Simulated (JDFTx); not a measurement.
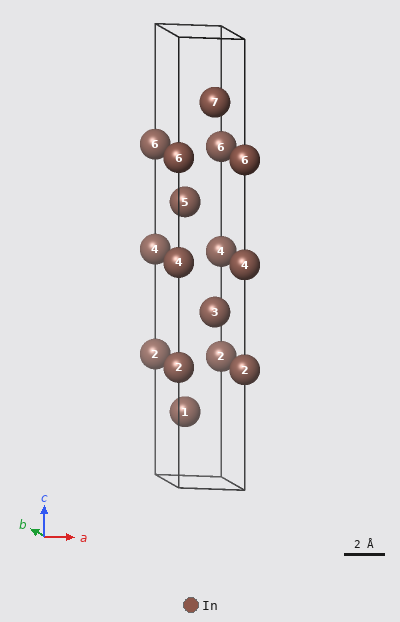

**Figure 1.** The structure as given in the input (spheres-only view of the cell of the calculation, with the vacuum cut short, seen slightly off an axis; atoms are numbered from 1 in the order of the input).

## Field calculation, with input and output: In

The run: field calculation of In (slab, 7 atoms in the cell). Method and program: Kohn-Sham DFT of a periodic cell, PBE with D3(BJ), PseudoDojo-SR-PBE-0.5-standard, no spin polarisation (JDFTx 1.7.0 (patched build)).

The structure derives from a Materials Project entry.

### Input file
```
lattice \
    3.3638438630    -1.6819219315     0.0000000000 \
    0.0000000000     2.9131742397     0.0000000000 \
    0.0000000000     0.0000000000    31.1995625400
latt-scale 1.889726124626 1.889726124626 1.889726124626
coords-type Lattice
ion In     0.3333333300     0.6666666600     0.2403879859 0
ion In     0.0000000000     0.0000000000     0.3269253239 0
ion In     0.6666666700     0.3333333400     0.4134626620 0
ion In     0.0000000000     0.0000000000     0.5000000000 1
ion In     0.3333333300     0.6666666600     0.5865373380 1
ion In     0.0000000000     0.0000000000     0.6730746761 1
ion In     0.6666666700     0.3333333400     0.7596120141 1

ion-species pseudo/In.upf
elec-cutoff 35
elec-ex-corr gga-PBE
van-der-waals D3BJ
kpoint-folding 4 4 1
elec-smearing Fermi 0.0018374661
elec-n-bands 57
electronic-SCF nIterations 100 energyDiffThreshold 1e-08
electronic-minimize nIterations 30 energyDiffThreshold 1e-7
coulomb-interaction Slab 001
coulomb-truncation-embed 0.000000 0.000000 0.500000
electric-field 0 0 -0.00194469
converge-empty-states yes
forces-output-coords Cartesian

dump-name run.$VAR
dump End Ecomponents EigStats BandEigs Kpoints Forces Dipole
```

Launch command:
```bash
jdftx -c 1 -i In.in -o In.out
```

### What the program printed
```
*************** JDFTx 1.7.0 (patched build) ***************

Input parsed successfully to the following command list (including defaults):
[... the input with its defaults ...]

---------- Setting up symmetries ----------

Found 24 point-group symmetries of the bravais lattice
Found 6 space-group symmetries with basis
reduced to 6 space-group symmetries with electric field
Applied RMS atom displacement 2.77431e-08 bohrs to make symmetries exact.

---------- Initializing the Grid ----------
R =
[      6.35674     -3.17837            0  ]
[            0       5.5051            0  ]
[            0            0      58.9586  ]
unit cell volume = 2063.23
G =
[   0.988428   0.570669         -0  ]
[          0    1.14134          0  ]
[          0         -0   0.106569  ]
Minimum fftbox size, Smin = [  36  36  316  ]
Chosen fftbox size, S = [  36  36  320  ]

---------- Exchange Correlation functional ----------
Initalized PBE GGA exchange.
Initalized PBE GGA correlation.

---------- Setting up pseudopotentials ----------
Width of ionic core gaussian charges (only for fluid interactions / plotting) set to 0

Reading pseudopotential file 'pseudo/In.upf':
  'In' pseudopotential, 'PBE' functional
  Generated using ONCVPSP code by D. R. Hamann
  13 valence electrons, 3 orbitals, 6 projectors, 1001 radial grid points, with lMax = 2
    4D    l: 2   occupation: 10.0   eigenvalue: -0.684392
    5S    l: 0   occupation:  2.0   eigenvalue: -0.301765
    5P    l: 1   occupation:  1.0   eigenvalue: -0.092561
  Core radius for overlap checks: 2.17 bohrs.

Initialized 1 species with 7 total atoms.

Folded 1 k-points by 4x4x1 to 16 k-points.

---------- Setting up k-points, bands, fillings ----------
Adding inversion symmetry to k-mesh for non-inversion-symmetric unit cell.
Reduced to 4 k-points under symmetry.
Computing the number of bands and number of electrons
Calculating initial fillings.
nElectrons:  91.000000   nBands: 57   nStates: 4

----- Setting up reduced wavefunction bases (one per k-point) -----
average nbasis = 20400.438 , ideal nbasis = 20405.322

---------- Setting up coulomb interaction ----------
Setting up double-sized grid for truncated Coulomb potentials:
R =
[      6.35674     -3.17837            0  ]
[            0       5.5051            0  ]
[            0            0      117.917  ]
unit cell volume = 4126.46
G =
[   0.988428   0.570669         -0  ]
[          0    1.14134          0  ]
[          0         -0  0.0532847  ]
Chosen fftbox size, S = [  36  36  640  ]
Integer grid location selected as the embedding center:
   Grid: [  0  0  160  ]
   Lattice: [  0  0  0.5  ]
   Cartesian: [  0  0  29.4793  ]
Constructing Wigner-Seitz cell: 8 faces (6 quadrilaterals, 2 hexagons)
Range-separation parameter for embedded mesh potentials due to point charges: 0.541513 bohrs.
Initialized slab truncation along lattice direction 001

Initializing DFT-D3(BJ) calculator:
	Parameters set for gga-PBE functional
	s6:  1.000  s8:  0.787
	a1:  0.429  a2:  4.441
	Per-atom parameters loaded for:
	In:  sqrtQ[a0]:  7.021  Rcov[a0]:  2.419  CN: [ 0.00 0.96 1.94 2.94 ]

---------- Setting up 2D ewald sum ----------
Optimum gaussian width for ewald sums = 3.529007 bohr.
Real space sums over 289 unit cells with max indices [  8  8  0  ]
Reciprocal space sums over 81 terms with max indices [  4  4  0  ]

Computing DFT-D3 correction:
# coordination-number In 5.229 7.085 7.093 7.094 7.093 7.085 5.229
# diagonal-C6 In 310.83 310.83 310.83 310.83 310.83 310.83 310.83
EvdW_6 =   -0.036567
EvdW_8 =   -0.037727

---------- Allocating electronic variables ----------
Initializing wave functions:  linear combination of atomic orbitals
In pseudo-atom occupations:   s ( 2 )  p ( 1 )  d ( 10 )
	FillingsUpdate:  mu: +1.938840992  nElectrons: 91.000000
LCAOMinimize: Iter:   0  F: -394.0953503996831273  |grad|_K:  2.007e-01  alpha:  1.000e+00
LCAOMinimize: 	Step increased F by 4.113860e+02, reducing alpha to 1.539225e-02.
	FillingsUpdate:  mu: +1.725748713  nElectrons: 91.000000
LCAOMinimize: Iter:   1  F: -394.5134315797333215  |grad|_K:  1.947e-01  alpha:  1.539e-02  linmin:  1.143e-01  cgtest: -9.402e-01
[... 36 lines of inner loops ...]
LCAOMinimize: Iter:  15  F: -396.5524706381877991  |grad|_K:  4.446e-05  alpha:  6.636e-02  linmin:  1.779e-05  cgtest: -2.510e-03
	FillingsUpdate:  mu: -0.191686257  nElectrons: 91.000000
LCAOMinimize: Iter:  16  F: -396.5524709588573273  |grad|_K:  3.592e-05  alpha:  1.981e-02  linmin: -8.195e-06  cgtest:  8.428e-04
LCAOMinimize: Converged (|Delta F|<1.000000e-06 for 2 iters).

Computing DFT-D3 correction:
# coordination-number In 5.229 7.085 7.093 7.094 7.093 7.085 5.229
# diagonal-C6 In 310.83 310.83 310.83 310.83 310.83 310.83 310.83
EvdW_6 =   -0.036567
EvdW_8 =   -0.037727

-------- Electronic minimization -----------
Will mix electronic density at each iteration.
	FillingsUpdate:  mu: -0.191686227  nElectrons: 91.000000
	FillingsUpdate:  mu: -0.211256830  nElectrons: 91.000000
SCF: Cycle:  0   F: -396.665411302814505   dF: -1.129e-01   |Residual|: 4.620e-02   |deigs|: 1.991e-02
	FillingsUpdate:  mu: -0.211340762  nElectrons: 91.000000
SCF: Cycle:  1   F: -396.683866048032598   dF: -1.845e-02   |Residual|: 2.460e-02   |deigs|: 4.594e-03
	FillingsUpdate:  mu: -0.210131572  nElectrons: 91.000000
SCF: Cycle:  2   F: -396.693569669072531   dF: -9.704e-03   |Residual|: 1.467e-02   |deigs|: 2.965e-03
	FillingsUpdate:  mu: -0.208429702  nElectrons: 91.000000
SCF: Cycle:  3   F: -396.696397272192314   dF: -2.828e-03   |Residual|: 6.163e-03   |deigs|: 2.877e-03
	FillingsUpdate:  mu: -0.206346273  nElectrons: 91.000000
SCF: Cycle:  4   F: -396.698354170661560   dF: -1.957e-03   |Residual|: 6.213e-03   |deigs|: 2.165e-03
	FillingsUpdate:  mu: -0.201611278  nElectrons: 91.000000
SCF: Cycle:  5   F: -396.699864353246141   dF: -1.510e-03   |Residual|: 5.234e-03   |deigs|: 5.000e-03
	FillingsUpdate:  mu: -0.198864234  nElectrons: 91.000000
SCF: Cycle:  6   F: -396.700071209277269   dF: -2.069e-04   |Residual|: 3.549e-03   |deigs|: 3.189e-03
	FillingsUpdate:  mu: -0.191622120  nElectrons: 91.000000
SCF: Cycle:  7   F: -396.700027406359538   dF: +4.380e-05   |Residual|: 3.077e-03   |deigs|: 7.351e-03
	FillingsUpdate:  mu: -0.188684410  nElectrons: 91.000000
SCF: Cycle:  8   F: -396.700183252601335   dF: -1.558e-04   |Residual|: 2.790e-03   |deigs|: 2.842e-03
	FillingsUpdate:  mu: -0.175766054  nElectrons: 91.000000
SCF: Cycle:  9   F: -396.700326553579202   dF: -1.433e-04   |Residual|: 2.923e-03   |deigs|: 1.294e-02
	FillingsUpdate:  mu: -0.171521990  nElectrons: 91.000000
SCF: Cycle: 10   F: -396.700185340062831   dF: +1.412e-04   |Residual|: 2.833e-03   |deigs|: 4.479e-03
	FillingsUpdate:  mu: -0.161616978  nElectrons: 91.000000
SCF: Cycle: 11   F: -396.700151016310940   dF: +3.432e-05   |Residual|: 2.699e-03   |deigs|: 9.821e-03
	FillingsUpdate:  mu: -0.153168149  nElectrons: 91.000000
SCF: Cycle: 12   F: -396.700323511700503   dF: -1.725e-04   |Residual|: 8.980e-04   |deigs|: 8.307e-03
	FillingsUpdate:  mu: -0.152094676  nElectrons: 91.000000
SCF: Cycle: 13   F: -396.700326762703753   dF: -3.251e-06   |Residual|: 5.254e-04   |deigs|: 1.144e-03
	FillingsUpdate:  mu: -0.150496204  nElectrons: 91.000000
SCF: Cycle: 14   F: -396.700344608247292   dF: -1.785e-05   |Residual|: 4.916e-04   |deigs|: 1.573e-03
	FillingsUpdate:  mu: -0.149575686  nElectrons: 91.000000
SCF: Cycle: 15   F: -396.700360632458910   dF: -1.602e-05   |Residual|: 2.763e-04   |deigs|: 1.042e-03
	FillingsUpdate:  mu: -0.148994920  nElectrons: 91.000000
SCF: Cycle: 16   F: -396.700374065033884   dF: -1.343e-05   |Residual|: 2.334e-04   |deigs|: 5.963e-04
	FillingsUpdate:  mu: -0.149096310  nElectrons: 91.000000
SCF: Cycle: 17   F: -396.700375246262354   dF: -1.181e-06   |Residual|: 1.167e-04   |deigs|: 1.601e-04
	FillingsUpdate:  mu: -0.149141512  nElectrons: 91.000000
SCF: Cycle: 18   F: -396.700375491775446   dF: -2.455e-07   |Residual|: 7.689e-05   |deigs|: 1.624e-04
	FillingsUpdate:  mu: -0.149054193  nElectrons: 91.000000
SCF: Cycle: 19   F: -396.700375598167739   dF: -1.064e-07   |Residual|: 7.041e-05   |deigs|: 1.537e-04
	FillingsUpdate:  mu: -0.149089084  nElectrons: 91.000000
SCF: Cycle: 20   F: -396.700375674330417   dF: -7.616e-08   |Residual|: 5.773e-05   |deigs|: 1.396e-04
	FillingsUpdate:  mu: -0.149132199  nElectrons: 91.000000
SCF: Cycle: 21   F: -396.700375814218489   dF: -1.399e-07   |Residual|: 6.176e-05   |deigs|: 1.310e-04
	FillingsUpdate:  mu: -0.149178935  nElectrons: 91.000000
SCF: Cycle: 22   F: -396.700375867737705   dF: -5.352e-08   |Residual|: 3.160e-05   |deigs|: 1.423e-04
	FillingsUpdate:  mu: -0.149179774  nElectrons: 91.000000
SCF: Cycle: 23   F: -396.700375878436148   dF: -1.070e-08   |Residual|: 1.867e-05   |deigs|: 8.420e-05
	FillingsUpdate:  mu: -0.149159967  nElectrons: 91.000000
SCF: Cycle: 24   F: -396.700375883636525   dF: -5.200e-09   |Residual|: 9.523e-06   |deigs|: 5.943e-05
	FillingsUpdate:  mu: -0.149114668  nElectrons: 91.000000
SCF: Cycle: 25   F: -396.700375889288296   dF: -5.652e-09   |Residual|: 7.303e-06   |deigs|: 6.345e-05
SCF: Converged (|Delta E|<1.000000e-08 for 2 iters).

WARNING: filled levels still moved by 4.6e-05 Eh in the last cycle and may be farther than that from their end: converge the SCF further.
Setting wave functions to eigenvectors of Hamiltonian
Converging empty states (this may take a while):
EmptyStates: None of the convergence criteria satisfied.
|deigs|: 3.455e-04

Computing DFT-D3 correction:
# coordination-number In 5.229 7.085 7.093 7.094 7.093 7.085 5.229
# diagonal-C6 In 310.83 310.83 310.83 310.83 310.83 310.83 310.83
EvdW_6 =   -0.036567
EvdW_8 =   -0.037727

# Ionic positions in lattice coordinates:
ion In   0.333333333333333   0.666666666666667   0.240387985900000 0
ion In  -0.000000000000000  -0.000000000000000   0.326925323900000 0
ion In   0.666666666666667   0.333333333333333   0.413462662000000 0
ion In  -0.000000000000000  -0.000000000000000   0.500000000000000 1
ion In   0.333333333333333   0.666666666666667   0.586537338000000 1
ion In  -0.000000000000000  -0.000000000000000   0.673074676100000 1
ion In   0.666666666666667   0.333333333333333   0.759612014100000 1

# Forces in Cartesian coordinates:
force In   0.000000000000000   0.000000000000000  -0.001480220105116 0
force In   0.000000000000000  -0.000000000000000   0.000332868370203 0
force In   0.000000000000000  -0.000000000000000  -0.000597725629297 0
force In   0.000000000000000  -0.000000000000000  -0.000071677917823 1
force In   0.000000000000000  -0.000000000000000   0.000310544284345 1
force In   0.000000000000000  -0.000000000000000  -0.000587616973928 1
force In   0.000000000000000  -0.000000000000000   0.001516517984102 1

# Energy components:
   Eewald =    -9063.1844126146315830
Eexternal =       -0.0003923021937759
       EH =    -8710.8792954163800459
     Eloc =    17260.0104622755425225
      Enl =     -103.4789295401469360
     EvdW =       -0.0742938682021364
      Exc =     -140.1944168903846446
 Exc_core =       68.5071976677390211
       KE =      292.5957068654877276
-------------------------------------
     Etot =     -396.6983738231703001
       TS =        0.0020020661179849
-------------------------------------
        F =     -396.7003758892882956

IonicMinimize: Iter:   0  F: -396.700375889288296  |grad|_K:  4.784e-04
IonicMinimize: None of the convergence criteria satisfied after 0 iterations.

#--- Lowdin population analysis ---
# oxidation-state In +0.041 -0.012 +0.021 +0.018 +0.021 -0.014 +0.052

Dumping 'run.eigStats' ...
	eMin: -0.691873 at state 2 ( [ +0.000000 +0.500000 +0.000000 ] spin 0 )
	HOMO: -0.149829 at state 2 ( [ +0.000000 +0.500000 +0.000000 ] spin 0 )
	mu  : -0.149019
	LUMO: -0.147603 at state 2 ( [ +0.000000 +0.500000 +0.000000 ] spin 0 )
	eMax: +0.176345 at state 0 ( [ +0.000000 +0.000000 +0.000000 ] spin 0 )
	HOMO-LUMO gap: +0.002226
	Optical gap  : +0.002226 at state 2 ( [ +0.000000 +0.500000 +0.000000 ] spin 0 )
WARNING: the last solve of the electrons (or of bands or displaced states from it) ended unconverged.
Done!
```

### Summary

```tsv
quantity	value
outcome	converged
electrons treated	91
free energy	−10794.7672 eV
Fermi energy of the self-consistent step	−4.058 eV
gap on the k-point mesh	none (metallic)
largest force (length of the vector)	0.078 eV/Å
dipole moment	0.51 D
hardware	1 thread of Intel Xeon @ 2.50GHz (Skylake/Cascade Lake), 12 GiB of memory available, shared host
wall time	9.8 min
peak memory	0.44 GiB
```

### Notes

The settings depart from the standard set-up of this series, which can bear on the numbers. Notes on the run: WARNING: filled levels still moved by 4.6e-05 Eh in the last cycle and may be farther than that from their end: converge the SCF further; WARNING: the last solve of the electrons (or of bands or displaced states from it) ended unconverged. Points of doubt noted for this run: coarse mesh; forces on coarse density grid; slab dipole by some per cent.
